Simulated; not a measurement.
## Single-point calculation, with input and output: Ga16BH3N16 (part 1 of 2)

- system: Ga16BH3N16 (slab, 36 atoms in the cell)
- method: DFT PBE+D3(BJ), scalar-relativistic, plane waves, PAW, no spin polarisation

The structure derives from an entry of the Crystallography Open Database. It belongs to a series of runs on one base structure; here: the whole at its places in the relaxed adsorbed structure. Figures and captions count atoms from 1; the log counts them from 0 in places.

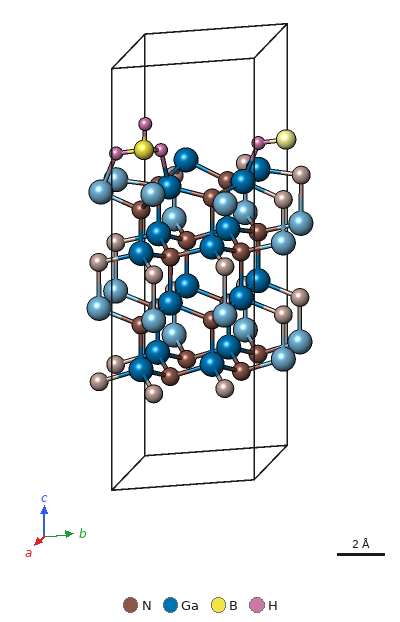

**Figure 1.** The structure (ball-and-stick view of the cell of the calculation, with the vacuum cut short, seen slightly off an axis; neighbours outside the cell are drawn fainter).

## The input
```yaml
crystal:
  lattice:
    - [6.3931260417, 0.0, 0.0]
    - [-3.1965630209, 5.5366095617, 0.0]
    - [0.0, 0.0, 27.811779291]
  atoms:
    - { symbol: "N", position: [0.1666666667, 0.3333333333, 0.2876479033] }
    - { symbol: "N", position: [0.1666666667, 0.8333333333, 0.2876479033] }
    - { symbol: "N", position: [0.6666666667, 0.3333333333, 0.2876479033] }
    - { symbol: "N", position: [0.6666666667, 0.8333333333, 0.2876479033] }
    - { symbol: Ga, position: [0.3333333333, 0.1666666667, 0.3107540386] }
    - { symbol: Ga, position: [0.3333333333, 0.6666666667, 0.3107540386] }
    - { symbol: Ga, position: [0.8333333333, 0.1666666667, 0.3107540386] }
    - { symbol: Ga, position: [0.8333333333, 0.6666666667, 0.3107540386] }
    - { symbol: "N", position: [0.3333333333, 0.1666666667, 0.3812875619] }
    - { symbol: "N", position: [0.3333333333, 0.6666666667, 0.3812875619] }
    - { symbol: "N", position: [0.8333333333, 0.1666666667, 0.3812875619] }
    - { symbol: "N", position: [0.8333333333, 0.6666666667, 0.3812875619] }
    - { symbol: Ga, position: [0.1666666667, 0.3333333333, 0.4043936972] }
    - { symbol: Ga, position: [0.1666666667, 0.8333333333, 0.4043936972] }
    - { symbol: Ga, position: [0.6666666667, 0.3333333333, 0.4043936972] }
    - { symbol: Ga, position: [0.6666666667, 0.8333333333, 0.4043936972] }
    - { symbol: "N", position: [0.1680821751, 0.3340096234, 0.4767933185] }
    - { symbol: "N", position: [0.1690952712, 0.8345581756, 0.4816265738] }
    - { symbol: "N", position: [0.6643243169, 0.3344598262, 0.4773819189] }
    - { symbol: "N", position: [0.664324331, 0.8298267407, 0.4773986365] }
    - { symbol: Ga, position: [0.3344038154, 0.1737745921, 0.4991304132] }
    - { symbol: Ga, position: [0.3343190873, 0.6605725834, 0.4991073827] }
    - { symbol: Ga, position: [0.8335609446, 0.1667780895, 0.495458255] }
    - { symbol: Ga, position: [0.8304278102, 0.6651598596, 0.4971225681] }
    - { symbol: "N", position: [0.3350874959, 0.1764211596, 0.5757516452] }
    - { symbol: "N", position: [0.3351051202, 0.65856679, 0.5757605994] }
    - { symbol: "N", position: [0.8347363982, 0.1673293543, 0.5644828125] }
    - { symbol: "N", position: [0.832524546, 0.6662317709, 0.5753358145] }
    - { symbol: Ga, position: [0.1460457908, 0.3229805042, 0.603750853] }
    - { symbol: Ga, position: [0.1732182124, 0.8365429839, 0.5817600302] }
    - { symbol: Ga, position: [0.6743796192, 0.3265985518, 0.5895918639] }
    - { symbol: Ga, position: [0.6743761199, 0.8477102471, 0.5895806576] }
    - { symbol: B, position: [0.908864461, 1.2044627662, 0.6634397964] }
    - { symbol: H, position: [0.7684400563, 1.2919631563, 0.65389956] }
    - { symbol: H, position: [0.9449122336, 1.2224409032, 0.706157734] }
    - { symbol: H, position: [0.7683953687, 0.9766728718, 0.6538846841] }
basis:
  ecutwfc: 420
kpoints:
  mp_grid: { grid: [3, 3, 1] }
hamiltonian:
  xc: pbe
  dispersion: d3bj
scf:
  occupations: { method: gaussian, width: 0.05 }
output:
  forces: true
  eigenvalues: true
  write_density: true
  volumetric_format: npy
efield:
  axis: 3
  dipole_correction: true
  ramp_width: 0.04
```

Run on 4 threads of Intel Xeon (Sapphire Rapids), 32 GiB of memory available, shared host.

Command:
```bash
dft run input.yaml --threads 4 --pin off --max-ram 10240MiB --backend cpu --events-out ev --progress --plain --runs-dir out
```

## Log
```
Engine: dft, x86_64-unknown-linux-gnu
Pseudopotentials: kind: paw
Pseudopotential: N, paw, valence charge 5, recommended cutoff 420 eV (normal), N.paw
Pseudopotential: Ga, paw, valence charge 13, recommended cutoff 420 eV (normal), Ga.paw
Pseudopotential: B, paw, valence charge 3, recommended cutoff 420 eV (normal), B.paw
Pseudopotential: H, paw, valence charge 1, recommended cutoff 420 eV (normal), H.paw
Functional definition: PBE
  parameter kappa = 0.804
  parameter beta = 0.06672455060314922
  exchange = pbe_x(kappa = kappa, mu = beta*pi^2/3)
  correlation = pbe_c(beta = beta)
Crystal: 36 atoms, lattice volume = 984.432 Å³
Basis set: ecut = 420 eV, 19293 PW (Γ), exchange–correlation on 90×90×384 points (8 copies of the dense FFT grid, shifted against one another)
Bands: 183, of which v1, the nominal top of the filled ones, is band 147 counted from 1 (146 counted from 0)
Symmetry: 1 space group operations
Space group: P1 (ITA 1), of the structure as read, at distance tolerance 9.9e-5 Å
k-points: 5 of 9 (time reversal used)
Non-local potential: N, projectors of the file, l = 0: 2, l = 1: 2, l = 2: 1
Non-local potential: Ga, projectors of the file, l = 0: 2, l = 1: 2, l = 2: 3, l = 3: 1
Non-local potential: B, projectors of the file, l = 0: 2, l = 1: 2, l = 2: 1
Non-local potential: H, projectors of the file, l = 0: 2, l = 1: 1
PAW form: soft (Blöchl's): semilocal exchange-correlation on the pseudo side does not see the compensation charge
PAW one-centre angular grid: N, 110 points (default); XC on 64 Gauss nodes
PAW one-centre angular grid: Ga, 590 points (default); XC on 64 Gauss nodes
PAW one-centre angular grid: B, 110 points (default); XC on 64 Gauss nodes
PAW one-centre angular grid: H, 110 points (default); XC on 64 Gauss nodes
Initial density: superposition of atomic densities (neutral atoms: chi_scale 0, normalization atom), corrected by the library's trained network
Initial wavefunctions: pseudopotential atomic-orbital guess
Functional: x = pbe(κ = 0.804, μ = 0.2195149727645171), c = pbe(β = 0.06672455060314922)
SCF iter   1: F=—  HF=-66885.642230 eV  |F-HF|=—  |Δ(HF+E_count)|=         —  Δρ=7.95e-3  dr2=7.78e-1  ethr=1.77e-3  p=0.681 e·Å  D=1.25e-1 V/Å  ΔV_dip=-3.48 eV  dr2_dipole=1.81e-1  V_vac-E_F(+/−)=3.97/7.45 eV  ⟨swp⟩=7.6  Hψ=3748  notcnv=0  defer=133
efield: sawtooth ramp at fractional position 0.9769 (placed from the atoms, in the widest stretch of the axis that holds none; the zero of the levels goes with the place), width 0.0400; the density the first Hamiltonian is built on has a dipole p = 0.681 e·Å; the dipole correction subtracts the counter field D = 1.25e-1 V/Å, which shifts the + side's vacuum level by -3.48 eV against the − side's; the planar-averaged density in the ramp window peaks in size at 2.0e-5 e/Å³
preconditioner: auto → LDOS  [metal: Δε(μ)=0.044 eV  Ē_g=15.581 eV  σ=0.050 eV  W_gap=0.41  n_scr=174 (ndim 8)  ℏωp=20.3 eV  f_vac=0.566  D(μ)=21.98/eV (n_scr^D=124)  β→1.0]
SCF iter   2: F=—  HF=-66886.598458 eV  |F-HF|=—  |Δ(HF+E_count)|=   9.56e-1  Δρ=2.64e-2  dr2=5.91e1  ethr=2.65e-4  p=0.932 e·Å  D=1.71e-1 V/Å  ΔV_dip=-4.76 eV  dr2_dipole=3.04e1  V_vac-E_F(+/−)=2.99/7.76 eV  ⟨swp⟩=3.4  Hψ=1582  notcnv=0  defer=152  recentre
SCF iter   3: F=—  HF=-66885.623837 eV  |F-HF|=—  |Δ(HF+E_count)|=   9.75e-1  Δρ=4.78e-3  dr2=5.30e-1  ethr=2.65e-4  p=0.684 e·Å  D=1.26e-1 V/Å  ΔV_dip=-3.50 eV  dr2_dipole=1.57e-1  V_vac-E_F(+/−)=4.01/7.51 eV  ⟨swp⟩=3.0  Hψ=1360  notcnv=0  defer=141
SCF iter   4: F=—  HF=-66885.614639 eV  |F-HF|=—  |Δ(HF+E_count)|=   9.20e-3  Δρ=2.33e-3  dr2=4.13e-1  ethr=1.80e-4  p=0.601 e·Å  D=1.11e-1 V/Å  ΔV_dip=-3.07 eV  dr2_dipole=2.34e-1  V_vac-E_F(+/−)=4.52/7.59 eV  ⟨swp⟩=2.8  Hψ=1131  notcnv=0  defer=150
SCF iter   5: F=—  HF=-66885.587641 eV  |F-HF|=—  |Δ(HF+E_count)|=   2.70e-2  Δρ=1.91e-3  dr2=2.87e-1  ethr=1.40e-4  p=0.649 e·Å  D=1.19e-1 V/Å  ΔV_dip=-3.32 eV  dr2_dipole=1.45e-1  V_vac-E_F(+/−)=4.29/7.60 eV  ⟨swp⟩=2.0  Hψ=869  notcnv=0  defer=150
SCF iter   6: F=—  HF=-66885.576744 eV  |F-HF|=—  |Δ(HF+E_count)|=   1.09e-2  Δρ=1.75e-3  dr2=2.07e-1  ethr=9.77e-5  p=0.655 e·Å  D=1.20e-1 V/Å  ΔV_dip=-3.35 eV  dr2_dipole=1.12e-1  V_vac-E_F(+/−)=4.27/7.63 eV  ⟨swp⟩=1.2  Hψ=767  notcnv=0  defer=150
SCF iter   7: F=—  HF=-66885.568690 eV  |F-HF|=—  |Δ(HF+E_count)|=   8.05e-3  Δρ=1.48e-3  dr2=1.56e-1  ethr=7.03e-5  p=0.672 e·Å  D=1.24e-1 V/Å  ΔV_dip=-3.44 eV  dr2_dipole=8.22e-2  V_vac-E_F(+/−)=4.20/7.64 eV  ⟨swp⟩=1.4  Hψ=887  notcnv=0  defer=149
SCF iter   8: F=—  HF=-66885.561748 eV  |F-HF|=—  |Δ(HF+E_count)|=   6.94e-3  Δρ=1.39e-3  dr2=1.11e-1  ethr=5.32e-5  p=0.688 e·Å  D=1.26e-1 V/Å  ΔV_dip=-3.52 eV  dr2_dipole=5.65e-2  V_vac-E_F(+/−)=4.12/7.64 eV  ⟨swp⟩=2.0  Hψ=1073  notcnv=0  defer=147
SCF iter   9: F=—  HF=-66885.561073 eV  |F-HF|=—  |Δ(HF+E_count)|=   6.76e-4  Δρ=1.38e-3  dr2=1.07e-1  ethr=3.77e-5  p=0.690 e·Å  D=1.27e-1 V/Å  ΔV_dip=-3.53 eV  dr2_dipole=5.37e-2  V_vac-E_F(+/−)=4.11/7.64 eV  ⟨swp⟩=1.6  Hψ=834  notcnv=0  defer=147
SCF iter  10: F=—  HF=-66885.558149 eV  |F-HF|=—  |Δ(HF+E_count)|=   2.92e-3  Δρ=1.33e-3  dr2=8.72e-2  ethr=3.63e-5  p=0.699 e·Å  D=1.29e-1 V/Å  ΔV_dip=-3.57 eV  dr2_dipole=4.14e-2  V_vac-E_F(+/−)=4.07/7.64 eV  ⟨swp⟩=1.2  Hψ=768  notcnv=0  defer=147
SCF iter  11: F=—  HF=-66885.551894 eV  |F-HF|=—  |Δ(HF+E_count)|=   6.26e-3  Δρ=1.06e-3  dr2=2.46e-2  ethr=2.97e-5  p=0.735 e·Å  D=1.35e-1 V/Å  ΔV_dip=-3.76 eV  dr2_dipole=9.81e-4  V_vac-E_F(+/−)=3.89/7.65 eV  ⟨swp⟩=2.0  Hψ=995  notcnv=0  defer=147
SCF iter  12: F=—  HF=-66885.555469 eV  |F-HF|=—  |Δ(HF+E_count)|=   3.58e-3  Δρ=1.11e-3  dr2=6.99e-2  ethr=8.38e-6  p=0.709 e·Å  D=1.30e-1 V/Å  ΔV_dip=-3.63 eV  dr2_dipole=3.21e-2  V_vac-E_F(+/−)=4.02/7.65 eV  ⟨swp⟩=2.0  Hψ=1255  notcnv=0  defer=147  recentre
SCF iter  13: F=—  HF=-66885.549617 eV  |F-HF|=—  |Δ(HF+E_count)|=   5.85e-3  Δρ=5.65e-4  dr2=7.68e-3  ethr=8.38e-6  p=0.740 e·Å  D=1.36e-1 V/Å  ΔV_dip=-3.78 eV  dr2_dipole=2.78e-4  V_vac-E_F(+/−)=3.89/7.67 eV  ⟨swp⟩=1.6  Hψ=990  notcnv=0  defer=147
SCF iter  14: F=—  HF=-66885.550363 eV  |F-HF|=—  |Δ(HF+E_count)|=   7.46e-4  Δρ=6.53e-4  dr2=2.55e-2  ethr=2.61e-6  p=0.729 e·Å  D=1.34e-1 V/Å  ΔV_dip=-3.73 eV  dr2_dipole=1.20e-2  V_vac-E_F(+/−)=3.95/7.68 eV  ⟨swp⟩=1.8  Hψ=1039  notcnv=0  defer=147  recentre
SCF iter  15: F=—  HF=-66885.549959 eV  |F-HF|=—  |Δ(HF+E_count)|=   4.04e-4  Δρ=4.87e-4  dr2=3.21e-2  ethr=2.61e-6  p=0.754 e·Å  D=1.39e-1 V/Å  ΔV_dip=-3.86 eV  dr2_dipole=1.61e-2  V_vac-E_F(+/−)=3.85/7.70 eV  ⟨swp⟩=2.0  Hψ=944  notcnv=0  defer=147
SCF iter  16: F=—  HF=-66885.549061 eV  |F-HF|=—  |Δ(HF+E_count)|=   8.98e-4  Δρ=2.10e-4  dr2=1.29e-3  ethr=2.61e-6  p=0.742 e·Å  D=1.36e-1 V/Å  ΔV_dip=-3.79 eV  dr2_dipole=4.01e-4  V_vac-E_F(+/−)=3.90/7.70 eV  ⟨swp⟩=2.2  Hψ=852  notcnv=0  defer=147
SCF iter  17: F=—  HF=-66885.549107 eV  |F-HF|=—  |Δ(HF+E_count)|=   4.56e-5  Δρ=1.87e-4  dr2=1.67e-3  ethr=4.39e-7  p=0.742 e·Å  D=1.36e-1 V/Å  ΔV_dip=-3.79 eV  dr2_dipole=7.22e-4  V_vac-E_F(+/−)=3.90/7.70 eV  ⟨swp⟩=2.0  Hψ=863  notcnv=0  defer=147
SCF iter  18: F=—  HF=-66885.549065 eV  |F-HF|=—  |Δ(HF+E_count)|=   4.16e-5  Δρ=8.69e-5  dr2=7.61e-5  ethr=4.39e-7  p=0.744 e·Å  D=1.37e-1 V/Å  ΔV_dip=-3.81 eV  dr2_dipole=2.20e-7  V_vac-E_F(+/−)=3.89/7.70 eV  ⟨swp⟩=2.0  Hψ=903  notcnv=0  defer=147
SCF iter  19: F=—  HF=-66885.549200 eV  |F-HF|=—  |Δ(HF+E_count)|=   1.35e-4  Δρ=8.23e-5  dr2=7.45e-4  ethr=2.59e-8  p=0.746 e·Å  D=1.37e-1 V/Å  ΔV_dip=-3.81 eV  dr2_dipole=3.61e-4  V_vac-E_F(+/−)=3.89/7.70 eV  ⟨swp⟩=2.0  Hψ=1375  notcnv=0  defer=147
SCF iter  20: F=—  HF=-66885.549180 eV  |F-HF|=—  |Δ(HF+E_count)|=   1.97e-5  Δρ=2.24e-5  dr2=1.83e-5  ethr=2.59e-8  p=0.744 e·Å  D=1.37e-1 V/Å  ΔV_dip=-3.81 eV  dr2_dipole=5.19e-6  V_vac-E_F(+/−)=3.89/7.70 eV  ⟨swp⟩=2.0  Hψ=896  notcnv=0  defer=147
SCF iter  21: F=—  HF=-66885.549185 eV  |F-HF|=—  |Δ(HF+E_count)|=   4.57e-6  Δρ=1.13e-5  dr2=1.70e-6  ethr=6.23e-9  p=0.744 e·Å  D=1.37e-1 V/Å  ΔV_dip=-3.80 eV  dr2_dipole=4.98e-8  V_vac-E_F(+/−)=3.89/7.70 eV  ⟨swp⟩=2.0  Hψ=835  notcnv=0  defer=147
SCF iter  22: F=—  HF=-66885.549186 eV  |F-HF|=—  |Δ(HF+E_count)|=   8.34e-7  Δρ=6.33e-6  dr2=5.66e-7  ethr=5.77e-10  p=0.744 e·Å  D=1.37e-1 V/Å  ΔV_dip=-3.80 eV  dr2_dipole=1.31e-8  V_vac-E_F(+/−)=3.89/7.70 eV  ⟨swp⟩=2.0  Hψ=1141  notcnv=0  defer=147
SCF iter  23: F=—  HF=-66885.549186 eV  |F-HF|=—  |Δ(HF+E_count)|=   2.52e-7  Δρ=4.47e-6  dr2=3.19e-7  ethr=1.93e-10  p=0.744 e·Å  D=1.37e-1 V/Å  ΔV_dip=-3.80 eV  dr2_dipole=8.41e-13  V_vac-E_F(+/−)=3.89/7.70 eV  ⟨swp⟩=2.0  Hψ=1226  notcnv=0  defer=147
SCF iter  24: F=—  HF=-66885.549186 eV  |F-HF|=—  |Δ(HF+E_count)|=   1.30e-7  Δρ=3.35e-6  dr2=1.99e-7  ethr=1.09e-10  p=0.744 e·Å  D=1.37e-1 V/Å  ΔV_dip=-3.80 eV  dr2_dipole=6.71e-10  V_vac-E_F(+/−)=3.89/7.70 eV  ⟨swp⟩=2.0  Hψ=969  notcnv=0  defer=147
SCF iter  25: F=-66885.549186 eV  HF=-66885.549186 eV  |F-HF|=1.88e-7  |Δ(HF+E_count)|=   1.74e-7  Δρ=1.95e-6  dr2=7.18e-8  ethr=3.40e-11  p=0.744 e·Å  D=1.37e-1 V/Å  ΔV_dip=-3.80 eV  dr2_dipole=5.68e-10  V_vac-E_F(+/−)=3.89/7.70 eV  ⟨swp⟩=16.6  Hψ=5607  notcnv=0
SCF 1 converged in 25 iterations: F = -66885.549186 eV  dr2 = 7.18e-8
  greatest PAW one-centre occupation: 0.996 electrons in one spin orbital (limit 2), on the Ga atom at site 13 (counted from 0), in its partial waves of l = 2
```

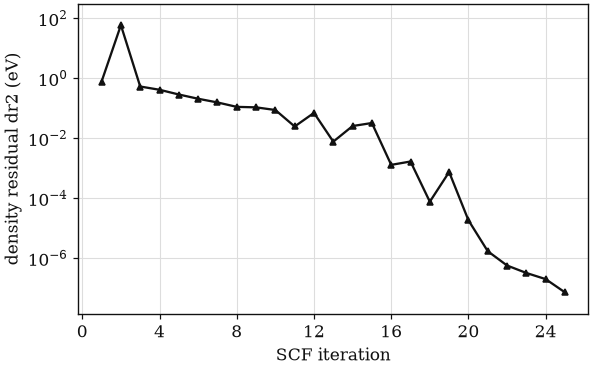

**Figure 2.** Convergence of the self-consistent field: density residual dr2 against the SCF iteration. The residual falls unevenly and jumps up by a factor of two or more 4 times on the way down.

```
SCF converged after 25 iterations
Free energy (F): -66885.549186 eV
Harris-Foulkes:  -66885.549186 eV  (|F-HF|=1.88e-7)
Internal energy: -66885.495961 eV  (E = F + TS)
E sigma→0 (E₀):  -66885.522574 eV
Entropy (-TS):   -0.053225 eV (-1.478 meV/atom)
Fermi energy:    0.842386 eV
Dipole field:    D = 0.136753 V/Å  (p = 0.743982 e·Å, saw-weighted, corrected)
Work function:   Φ+ = 3.8924 eV   Φ− = 7.6958 eV
Levels:          The Fermi level and band energies are counted from a zero that moves with the ramp; work functions are not
--- Per-component energies (eV) ---
  E_band       = -3020.286108
  E_kinetic    = 4012.786303
  E_local      = -425626.290343  (includes V_loc(G=0)·N_el)
  E_nonlocal   = 7601.037719
  E_hartree    = 210063.505121
  E_xc         = -2109.511597
  E_vxc        = -2204.084922  (∫ρ·V_xc dr)
  E_paw        = -33993.204320  (= ΣΔE_a)
  E_vpaw       = -6983.644759  (= ΣTr[D̂ρ^β])
  E_aug_tail   = -0.003488  (compensation charges beyond the density's cutoff)
  E_efield     = 0.050871  (sawtooth field / dipole correction)
  E_vefield    = 52.871725  (∫n·V_field dr)
  E_ewald      = 173172.812591
  E_disp       = -6.678818  (pairwise vdW)
  E_smearing   = -0.053225  (= −TS)
  E_closure    = 0.000000  (closes the sum)
  Σ components = -66885.549186   (vs F -66885.549186, Δ=0.00e0)
--- Forces (eV/Å), atoms counted from 1 ---
  atom   1  N      0.00086972     0.00057085     1.34653655
  atom   2  N     -0.00281375    -0.00168663     1.32678200
  atom   3  N     -0.00302269     0.00587333     1.34833945
  atom   4  N      0.00350550    -0.00558588     1.34838832
  atom   5  Ga    -0.00008581    -0.01460958    -2.30538531
  atom   6  Ga    -0.01271352     0.00720259    -2.30578179
  atom   7  Ga    -0.00076215    -0.00043666    -2.31702390
  atom   8  Ga     0.01422089     0.00818292    -2.33669457
  atom   9  N      0.00413108    -0.08799760     1.89946755
  atom  10  N     -0.07415057     0.04747873     1.90029909
  atom  11  N     -0.00823717    -0.00479369     1.96333325
  atom  12  N      0.07927541     0.04571434     1.97017272
  atom  13  Ga     0.11074733     0.06285119    -1.00371259
  atom  14  Ga     0.07821633     0.04601255    -0.86012980
  atom  15  Ga    -0.12778367     0.00009685    -0.98718633
  atom  16  Ga    -0.06295465    -0.11064256    -0.98392884
  atom  17  N      0.00023299     0.00030959    -0.00038870
  atom  18  N      0.00064992    -0.00043144     0.00010810
  atom  19  N      0.00121687    -0.00083128     0.00047647
  atom  20  N     -0.00005989    -0.00027014    -0.00397606
  atom  21  Ga    -0.00197572    -0.00036730    -0.00105211
  atom  22  Ga     0.00503744     0.00161415     0.00264457
  atom  23  Ga     0.00068865    -0.00289706     0.00400921
  atom  24  Ga    -0.00326641     0.00395124     0.00173881
  atom  25  N     -0.00140605    -0.00055050     0.00215773
  atom  26  N     -0.00379690    -0.00100747    -0.00078245
  atom  27  N     -0.00056137     0.00230567     0.00890928
  atom  28  N      0.00221190    -0.00036452    -0.00107696
  atom  29  Ga     0.00161353     0.00139931    -0.00374264
  atom  30  Ga    -0.00218846    -0.00040235     0.00047678
  atom  31  Ga     0.00015533     0.00123533    -0.00304439
  atom  32  Ga     0.00083688    -0.00125626    -0.00435017
  atom  33  B      0.00106415     0.00343190    -0.00373408
  atom  34  H      0.00392880    -0.00397356     0.00127819
  atom  35  H     -0.00092980     0.00030018    -0.00484323
  atom  36  H     -0.00188675    -0.00042119     0.00166505
  max |Σ_I F_I| component: 5.08e-5 eV/Å
--- Band table (eV; the first three rows and the last of 5) ---
```

Cost: the PBE+D3(BJ) single point behind this (36 atoms in its input) took 43 s of wall time on 4 threads of Intel Xeon Platinum 8488C (Sapphire Rapids). The machine was shared with other jobs. The program was a development build.
